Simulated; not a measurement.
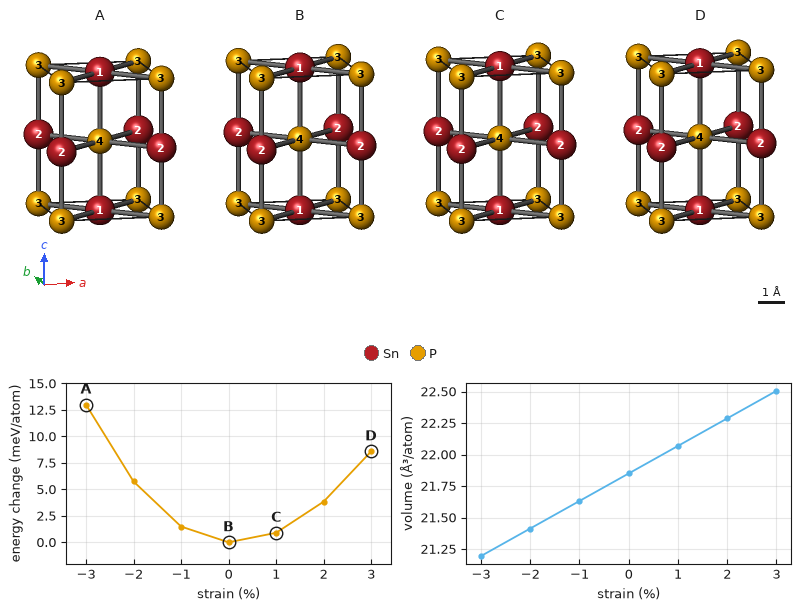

Members of a series of calculations on a crystal of SnP (set up in Fm-3m), marked on the first curve. Style: ball-and-stick. Shown: the cell of the calculation, slightly off an axis.

All numbers below come from DFT PBE, scalar-relativistic, plane waves, PAW. Set-up: plane-wave cutoff 420 eV; k-point mesh 10 × 10 × 8; occupations gaussian; smearing width 0.1 eV; no spin polarisation.

Describe the series.

Answer. Strain along c alone, the other axes held, atoms relaxed. A (strain −3.0 %): energy change 13.0 meV/atom, volume 21.19 Å³ per atom. B (strain 0.0 %): energy change 0.0 meV/atom, volume 21.85 Å³ per atom. C (strain 1.0 %): energy change 0.9 meV/atom, volume 22.07 Å³ per atom. D (strain 3.0 %): energy change 8.6 meV/atom, volume 22.51 Å³ per atom. The rest compares A with D. Cell: a = b unchanged at 3.954 Å, c 5.424 → 5.759 Å (+6.2 %). Volume +6.2 %. Some distances before and after: P–Sn 2.712 → 2.880 Å.

Timing: 7 of the runs behind this (PBE single point; inputs of 4 atoms) needed 9.5 to 15 s of wall time each (median 9.8 s), on one thread (processor not recorded). The program was a development build.
